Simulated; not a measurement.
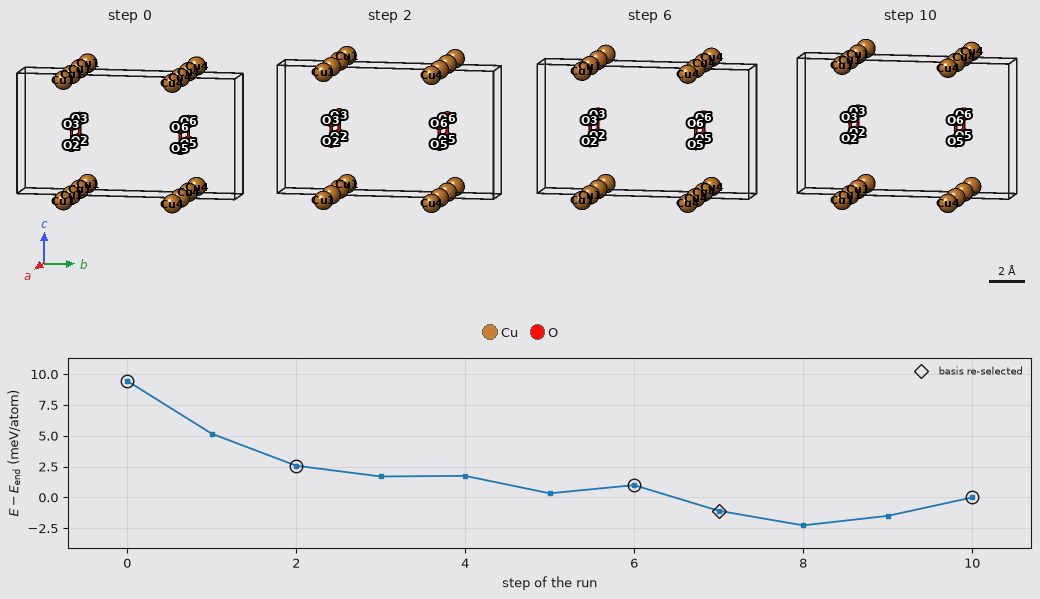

Frames of a relaxation of solid CuO₂ (set up in Pmmm), marked on the history of the run. A ball-and-stick model of the cell of the calculation, seen slightly off an axis.

Case: antiferromagnetic, doubled cell, propagation vector (0, 1/2, 0).

Method: DFT PBE, scalar-relativistic, plane waves, PAW. Settings: plane-wave cutoff 420 eV; k-point mesh 18 × 4 × 6; occupations gaussian; smearing width 0.1 eV; collinear spin; cell and atoms relaxed; force threshold 0.01 eV/Å; at most 60 steps.

What happens along the run?

Answer. The run was cut off at its time limit before the relaxation converged, so the last structure is only a point on the way. Over 9 accepted moves (10 points after the start) the energy falls by 9.5 meV per atom. Largest force component: 0.72 eV/Å at the start, 0.044 eV/Å at the end. Pressure: −0.62 GPa at the start and 0.00 GPa at the end. The SCF was repeated once at an unchanged geometry on a basis and grid sized afresh for the cell, which shifted the energy by 2.1 meV per atom at most. The largest moves relative to the cell, 0.083 Å, are those of O2, O3, O5 and O6. O2 goes along +c. Cu stays in place. The volume changes by +6.5 %, with a 2.421 → 2.367 Å (−2.3 %), b 12.892 → 12.519 Å (−2.9 %), c 7.067 → 7.926 Å (+12.1 %). Among the contacts that change: Cu1–Cu1 2.421 → 2.367 Å, O2–O3 1.238 → 1.222 Å. The space group stays Pmmm (No. 47). The run took 7.6 min on 1 thread of Intel(R) Xeon(R) 6975P-C (Granite Rapids) (shared host), peak memory 1.4 GiB. Energy changes below include the shifts from bases selected anew. From step 0 to 2: O atoms move most (0.05 Å), volume +2.7 %, energy −6.9 meV per atom. From step 2 to 6: volume −0.9 %, energy −1.6 meV per atom. From step 6 to 10: O atoms move most (0.03 Å), volume +4.5 %, energy −1.0 meV per atom.
